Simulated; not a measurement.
## Single-point calculation of CaPd$_{2}$P$_{2}$

CaPd$_{2}$P$_{2}$ (5 atoms in the cell), computed with DFT, PBE, plane waves, PAW, Ueff = 1 eV on Pd d, no spin polarisation.

The structure derives from a Materials Project entry. Figures and captions count atoms from 1; the log counts them from 0 in places.

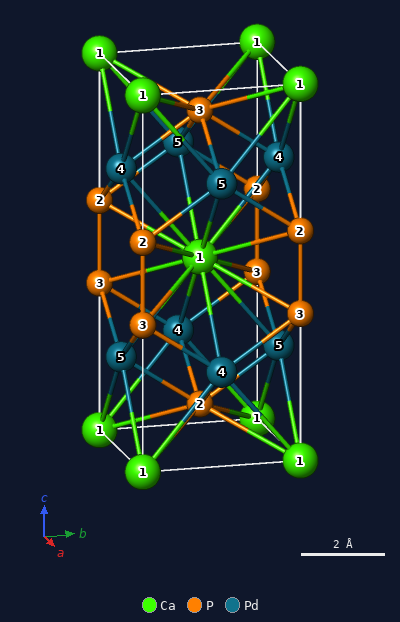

*The structure (ball-and-stick view of the cell 2 times as large as that of the calculation, set on its symmetry axes, seen slightly off an axis; atoms are numbered from 1 in the order of the input).*

### Input file
```yaml
crystal:
  lattice:
    - [-1.9845459366, 1.9845459366, 4.7433412652]
    - [1.9845459366, -1.9845459366, 4.7433412652]
    - [1.9845459366, 1.9845459366, -4.7433412652]
  atoms:
    - { symbol: Ca, position: [0.0, 0.0, 0.0] }
    - { symbol: P, position: [0.609884226, 0.609884226, 0.0] }
    - { symbol: P, position: [0.390115774, 0.390115774, 0.0] }
    - { symbol: Pd, position: [0.75, 0.25, 0.5] }
    - { symbol: Pd, position: [0.25, 0.75, 0.5] }
basis:
  ecutwfc: 420
  xc_grid: 1
kpoints:
  mp_grid: { grid: [12, 12, 12] }
hamiltonian:
  xc: pbe
  hubbard: { sites: [{ species: Pd, l: d, u_eff: 1.0 }], double_counting: fll }
scf:
  occupations: { method: gaussian, width: 0.1 }
output:
  forces: true
  eigenvalues: true
  stress: true
```

Command:
```bash
dft run input.yaml --threads 1 --pin off --max-ram 2560MiB --backend cpu --events-out ev --progress --plain --runs-dir out
```

### The program's output
```
Ca: projections on atomic orbitals take those of the free atom [Ne] 3s2 3p6 4s2, of charge +0.00 (hamiltonian.pseudopotentials.projection_atoms); the dataset's partial waves leave at most 2.9e-7 of an orbital's norm unspanned inside its sphere
P: projections on atomic orbitals take those of the free atom [Ne] 3s2 3p3, of charge +0.00 (hamiltonian.pseudopotentials.projection_atoms); the dataset's partial waves leave at most 1.0e-7 of an orbital's norm unspanned inside its sphere
Pd: projections on atomic orbitals take those of the free atom [Ar 3d10] 4s2 4p6 4d10, of charge +0.00 (hamiltonian.pseudopotentials.projection_atoms); the dataset's partial waves leave at most 1.0e-5 of an orbital's norm unspanned inside its sphere
Engine: dft, x86_64-unknown-linux-gnu
Pseudopotentials: kind: paw
Pseudopotential: Ca, paw, valence charge 10, recommended cutoff 420 eV (normal), Ca.paw
Pseudopotential: P, paw, valence charge 5, recommended cutoff 420 eV (normal), P.paw
Pseudopotential: Pd, paw, valence charge 18, recommended cutoff 420 eV (normal), Pd.paw
Functional definition: PBE
  parameter kappa = 0.804
  parameter beta = 0.06672455060314922
  exchange = pbe_x(kappa = kappa, mu = beta*pi^2/3)
  correlation = pbe_c(beta = beta)
Crystal: 5 atoms, lattice volume = 74.725 Å³
Basis set: ecut = 420 eV, 1459 PW (Γ)
Bands: 34, of which v1, the nominal top of the filled ones, is band 28 counted from 1 (27 counted from 0)
Symmetry: 16 space group operations
Space group: I4/mmm (ITA 139), of the structure as read, at distance tolerance 4.2e-5 Å
k-points: 163 of 1728
Non-local potential: Ca, projectors of the file, l = 0: 3, l = 1: 2, l = 2: 2
Non-local potential: P, projectors of the file, l = 0: 2, l = 1: 2, l = 2: 2
Non-local potential: Pd, projectors of the file, l = 0: 2, l = 1: 2, l = 2: 2, l = 3: 1
PAW form: soft (Blöchl's): semilocal exchange-correlation on the pseudo side does not see the compensation charge
PAW one-centre angular grid: Ca, 110 points (default); XC on 64 Gauss nodes
PAW one-centre angular grid: P, 110 points (default); XC on 64 Gauss nodes
PAW one-centre angular grid: Pd, 590 points (default); XC on 64 Gauss nodes
Initial density: superposition of atomic densities (chi_scale 0.1, normalization cell, long waves kept (reshape's long-wave potential 0.00 eV rms))
Initial wavefunctions: pseudopotential atomic-orbital guess
Functional: x = pbe(κ = 0.804, μ = 0.2195149727645171), c = pbe(β = 0.06672455060314922)
SCF iter   1: F=—  HF=-17296.676781 eV  |F-HF|=—  |Δ(HF+E_count)|=         —  Δρ=3.83e-1  dr2=2.42e2  ethr=3.10e-3  ⟨swp⟩=10.3  Hψ=31336  notcnv=0
preconditioner: auto → Kerker (q_TF=auto, 2.600 Å⁻¹)  [metal: Δε(μ)=0.000 eV  Ē_g=6.047 eV  σ=0.100 eV  W_gap=0.00  n_scr=22 (ndim 8)  ℏωp=24.3 eV  f_vac=0.000  D(μ)=7.22/eV (n_scr^D=102)]
SCF iter   2: F=—  HF=-17280.913407 eV  |F-HF|=—  |Δ(HF+E_count)|=    1.58e1  Δρ=1.57e-1  dr2=1.58e1  ethr=3.10e-3  ⟨swp⟩=6.7  Hψ=17729  notcnv=0  defer=148
SCF iter   3: F=—  HF=-17277.586842 eV  |F-HF|=—  |Δ(HF+E_count)|=    3.33e0  Δρ=5.29e-2  dr2=1.69e0  ethr=3.10e-3  ⟨swp⟩=3.8  Hψ=13101  notcnv=0  defer=221
SCF iter   4: F=—  HF=-17277.139855 eV  |F-HF|=—  |Δ(HF+E_count)|=   4.47e-1  Δρ=8.56e-3  dr2=1.03e-1  ethr=3.02e-3  ⟨swp⟩=3.3  Hψ=11294  notcnv=0  defer=212
SCF iter   5: F=—  HF=-17277.124873 eV  |F-HF|=—  |Δ(HF+E_count)|=   1.50e-2  Δρ=4.50e-3  dr2=3.92e-2  ethr=1.83e-4  ⟨swp⟩=2.8  Hψ=9740  notcnv=0  defer=213
SCF iter   6: F=—  HF=-17277.117857 eV  |F-HF|=—  |Δ(HF+E_count)|=   7.02e-3  Δρ=1.71e-3  dr2=6.42e-3  ethr=6.99e-5  ⟨swp⟩=2.1  Hψ=6546  notcnv=0  defer=211
SCF iter   7: F=—  HF=-17277.116591 eV  |F-HF|=—  |Δ(HF+E_count)|=   1.27e-3  Δρ=8.71e-4  dr2=1.49e-3  ethr=1.15e-5  ⟨swp⟩=1.9  Hψ=5683  notcnv=0  defer=211
SCF iter   8: F=—  HF=-17277.116265 eV  |F-HF|=—  |Δ(HF+E_count)|=   3.26e-4  Δρ=3.31e-4  dr2=2.24e-4  ethr=2.66e-6  ⟨swp⟩=2.3  Hψ=6875  notcnv=0  defer=213
SCF iter   9: F=—  HF=-17277.116212 eV  |F-HF|=—  |Δ(HF+E_count)|=   5.27e-5  Δρ=1.66e-4  dr2=5.35e-5  ethr=4.00e-7  ⟨swp⟩=2.0  Hψ=5921  notcnv=0  defer=211
SCF iter  10: F=—  HF=-17277.116199 eV  |F-HF|=—  |Δ(HF+E_count)|=   1.36e-5  Δρ=1.31e-5  dr2=1.95e-7  ethr=9.56e-8  ⟨swp⟩=2.1  Hψ=8779  notcnv=0  defer=211
SCF iter  11: F=-17277.116199 eV  HF=-17277.116199 eV  |F-HF|=1.08e-9  |Δ(HF+E_count)|=   3.21e-8  Δρ=3.14e-6  dr2=7.26e-9  ethr=1.79e-10  ⟨swp⟩=13.3  Hψ=27633  notcnv=0
SCF 1 converged in 11 iterations: F = -17277.116199 eV  dr2 = 7.26e-9
  greatest PAW one-centre occupation: 0.999 electrons in one spin orbital (limit 2), on the Pd atom at site 4 (counted from 0), in its partial waves of l = 0
```

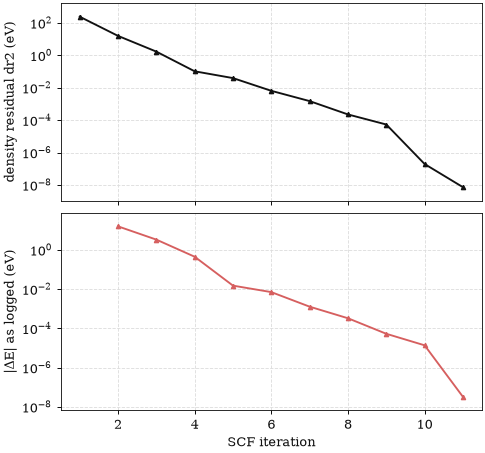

*Convergence of the self-consistent field: density residual dr2 and size of the energy change against the SCF iteration.*

The residual falls at every step.

```
SCF converged after 11 iterations
Free energy (F): -17277.116199 eV
Harris-Foulkes:  -17277.116199 eV  (|F-HF|=1.08e-9)
Internal energy: -17277.107001 eV  (E = F + TS)
E sigma→0 (E₀):  -17277.111600 eV
Entropy (-TS):   -0.009198 eV (-1.840 meV/atom)
Fermi energy:    15.927461 eV
--- Per-component energies (eV) ---
  E_band       = -434.579357
  E_kinetic    = 1468.526591
  E_local      = -5740.218998  (includes V_loc(G=0)·N_el)
  E_nonlocal   = 564.426173
  E_hartree    = 2375.442942
  E_xc         = -607.310010
  E_vxc        = -729.247709  (∫ρ·V_xc dr)
  E_hubbard    = 0.564960  (on-site DFT+U / exact-exchange correction)
  E_vhub       = -8.265831  (the Hubbard potential's part of the band-sum identity)
  E_paw        = -9499.056410  (= ΣΔE_a)
  E_vpaw       = -740.684613  (= ΣTr[D̂ρ^β])
  E_aug_tail   = 0.000414  (compensation charges beyond the density's cutoff)
  E_ewald      = -5839.482663
  E_smearing   = -0.009198  (= −TS)
  E_closure    = 0.000000  (closes the sum)
  Σ components = -17277.116199   (vs F -17277.116199, Δ=0.00e0)
--- Forces (eV/Å), atoms counted from 1 ---
  atom   1  Ca    -0.00000000     0.00000000     0.00000000
  atom   2  P     -0.00000000    -0.00000000    -0.14163477
  atom   3  P     -0.00000000     0.00000000     0.14163477
  atom   4  Pd     0.00000000    -0.00000000     0.00000000
  atom   5  Pd     0.00000000    -0.00000000     0.00000000
  max |Σ_I F_I| component: 4.16e-17 eV/Å
--- Stress (GPa, compression-positive) ---
       19.500677       0.000000       0.000000
        0.000000      19.500677       0.000000
       -0.000000      -0.000000      19.057193
  P = ⅓ Tr σ = 19.3528 GPa (193.528 kbar)
--- Band table (eV; the first three rows and the last of 163) ---
  k-point 0: bands = ["-69.1465", "-69.1172", "-34.9936", "-34.9936", "-34.9390", "-34.9007", "-34.8251", "-34.8251", "-24.5020", "-5.6170", "-5.5926", "-5.5926", "1.7570", "5.3481", "7.7735", "9.4392", "9.4392", "9.9913", "11.2949", "11.7853", "11.7853", "12.2044", "12.4588", "13.2419", "14.3708", "14.3708", "14.4343", "15.6498", "15.6498", "16.1679", "18.5848", "19.4692", "19.9517", "21.3468"]
  k-point 1: bands = ["-69.1455", "-69.1182", "-34.9951", "-34.9815", "-34.9377", "-34.9020", "-34.8381", "-34.8240", "-24.5013", "-5.6159", "-5.6032", "-5.5979", "1.8380", "5.3700", "7.8880", "9.2942", "9.5106", "10.1113", "11.0433", "11.7106", "12.1201", "12.1465", "12.4049", "13.1126", "13.5770", "14.2873", "14.9775", "15.0526", "15.4242", "16.9901", "18.7959", "19.7039", "20.2497", "20.6848"]
  k-point 2: bands = ["-69.1427", "-69.1208", "-34.9992", "-34.9481", "-34.9341", "-34.9054", "-34.8735", "-34.8209", "-24.4995", "-5.6288", "-5.6129", "-5.6124", "2.0444", "5.4285", "8.1845", "9.0312", "9.7108", "10.3949", "10.7775", "11.3575", "11.9596", "12.2836", "12.6178", "12.8010", "12.8241", "14.0373", "14.4418", "15.1049", "15.2681", "18.2160", "19.1345", "19.9294", "20.1025", "21.4293"]
  k-point 162: bands = ["-69.1467", "-69.1173", "-34.9936", "-34.9936", "-34.9394", "-34.9006", "-34.8251", "-34.8251", "-24.5006", "-5.6394", "-5.5888", "-5.5888", "2.2648", "4.3185", "8.1636", "9.7396", "9.7396", "10.0242", "10.6343", "11.0765", "11.0765", "11.8186", "13.2518", "13.7703", "13.7703", "14.3839", "14.4341", "17.4943", "18.1555", "18.8832", "18.9620", "18.9620", "19.0937", "20.3507"]
Occupation matrices written to [file]
```

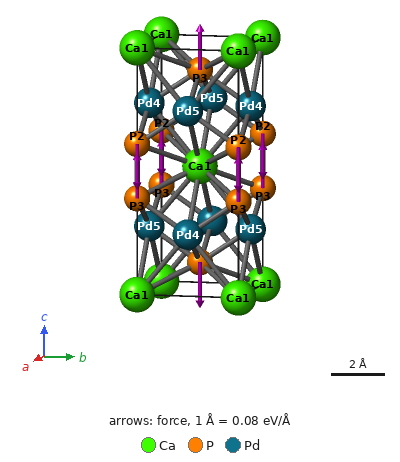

*Forces on the atoms as pink arrows (ball-and-stick view of the cell 2 times as large as that of the calculation, set on its symmetry axes, seen slightly off an axis; atoms are numbered from 1 in the order of the input).*

The largest act on P2, P3 (0.14 eV/Å). The geometry is not a stationary point of this energy.

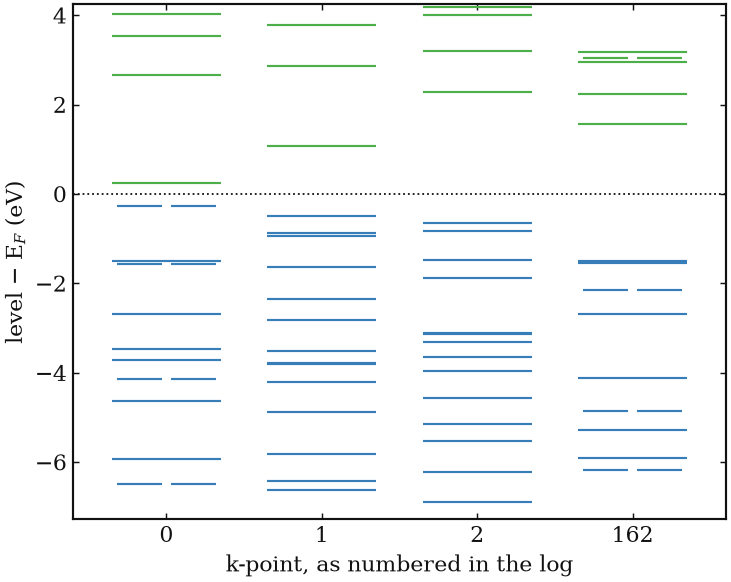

*Kohn–Sham levels near the Fermi level (dotted) at the few k-points that the log prints; levels within 0.02 eV of each other stand side by side.*

The system is metallic on the full mesh.

### Summary

- outcome: converged
- space group (tolerance 0.01 Å): I4/mmm (139)
- electrons treated: 56
- free energy: −17277.1162 eV
- Fermi energy: 15.927 eV
- gap on the k-point mesh: none (metallic)
- pressure: 19.35 GPa
- largest force (length of the vector): 0.142 eV/Å
- hardware: 1 thread of Intel Xeon (Sapphire Rapids), 64 GiB of memory available, shared host
- wall time: 28 s
- peak memory: 0.83 GiB

Settings chosen away from the usual ones: hamiltonian.hubbard set to {"sites": [{"species": "Pd", "l": "d", "u_eff": 1.0}], "double_counting": "fll"}; basis.xc_grid set to 1. The cell is under a pressure of 19.4 GPa at this level, so it is not at its equilibrium volume.
